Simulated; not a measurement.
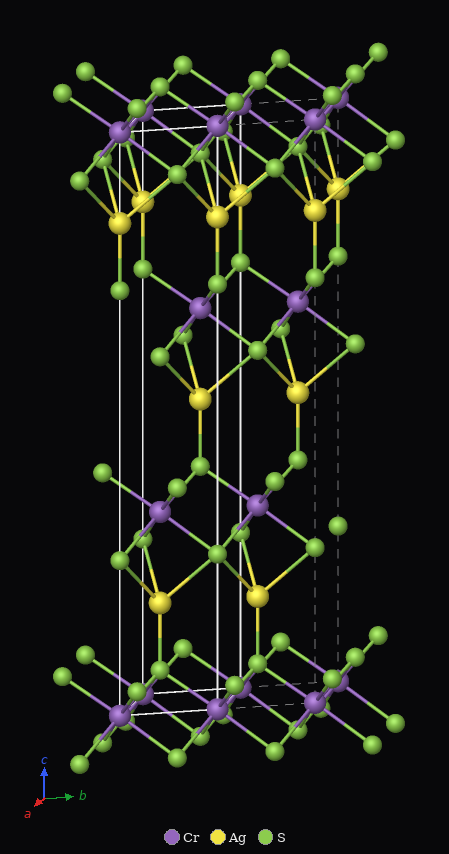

A ball-and-stick rendering, viewed slightly off an axis. The picture spans 1×2×1 cells, one conventional unit cell being drawn with solid lines. Some atoms of the next cells are drawn as well.

A stick is drawn for Ag–S up to 3.20 Å, Cr–S up to 3.04 Å (cut-off distances).

The composition is CrAgS2.

Which atoms are bonded to Cr?

Each Cr has six S in an octahedral arrangement.

What is Ag bonded to?

Each Ag has four S.

In how many dimensions do the bonds extend?

The bonds build a three-dimensional framework.

The cell started as a measured structure from the Crystallography Open Database. Earlier steps of the study may have refined or changed the cell and positions. It was set up as input for a calculation with the program.

The PBE relaxation behind this (4 atoms in its input) lasted 0.02 s of wall time on one thread (processor not recorded). The program was a development build.
